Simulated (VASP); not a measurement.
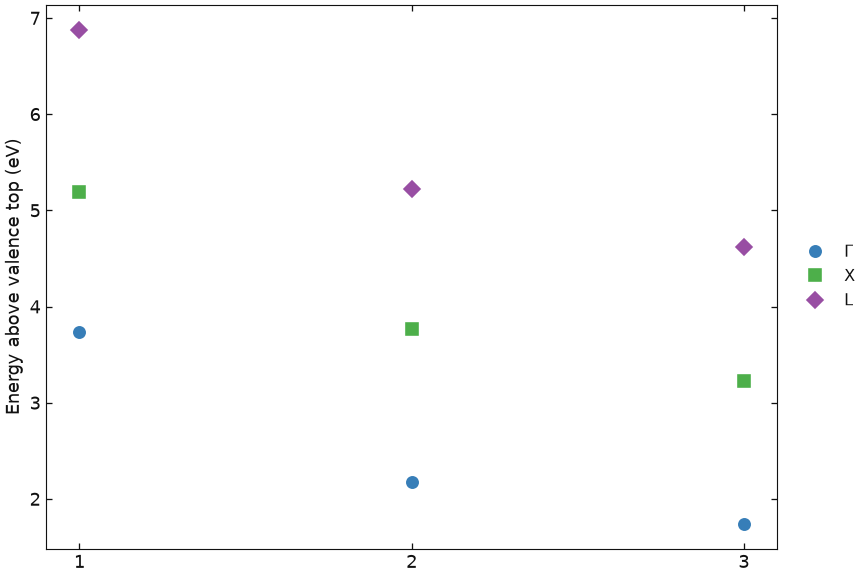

Lowest conduction level at each named k point, counted from the valence-band top at Γ, by several methods on one cell of zincblende GaN, space group F-43m (No. 216), 2 atoms in the primitive cell; cubic a = 4.494 Å. All runs are without spin-orbit coupling and carry no moments.

Which column is which method? They are r2SCAN, PBEsol and PBE0.

Answer. 1 is PBE0; 2 is r2SCAN; 3 is PBEsol.

| method | program | Γ (eV) | X (eV) | L (eV) |
| --- | --- | --- | --- | --- |
| PBEsol | VASP | 1.74 | 3.23 | 4.62 |
| r2SCAN | VASP | 2.18 | 3.77 | 5.22 |
| PBE0 | VASP | 3.74 | 5.19 | 6.88 |

Does PBE0 shift these levels rigidly from PBEsol?

Answer. The shifts are +2.00 eV at Γ, +1.96 eV at X and +2.26 eV at L: a spread of 0.30 eV on a mean of 2.07 eV, so one shift describes them only roughly.

Settings. PBEsol: VASP PAW PBE potentials, release 64 (Ga_d, N), 16×16×16 k mesh, 520 eV cutoff, Gaussian smearing of 0.02 eV (VASP). r2SCAN: VASP PAW PBE potentials, release 64 (Ga_d, N), 10×10×10 k mesh, 520 eV cutoff, Gaussian smearing of 0.02 eV (VASP 6.6.1). PBE0: VASP PAW PBE potentials, release 64 (Ga_d, N), 6×6×6 k mesh, 520 eV cutoff, Gaussian smearing of 0.02 eV (VASP 6.6.1).

The PAW data sets were made with another functional. The usual form of GaN is wurtzite. The cell was derived from a database entry in an earlier step, so it needn't be the measured one. LDA, GGA and most meta-GGA functionals understate gaps. PBE0: the k mesh is thin for exact exchange.

Wall-clock times with 2 atoms in the input: PBEsol single point, 24 s; r2SCAN single point, 56 s; PBE0 single point, 7.3 min. They ran on one MPI rank of Intel Xeon Platinum 8488C (Sapphire Rapids). Launch command: `mpirun -np 1 vasp_std > vasp.out`. Each time covers all that its run computed. The hosts were shared with other jobs.
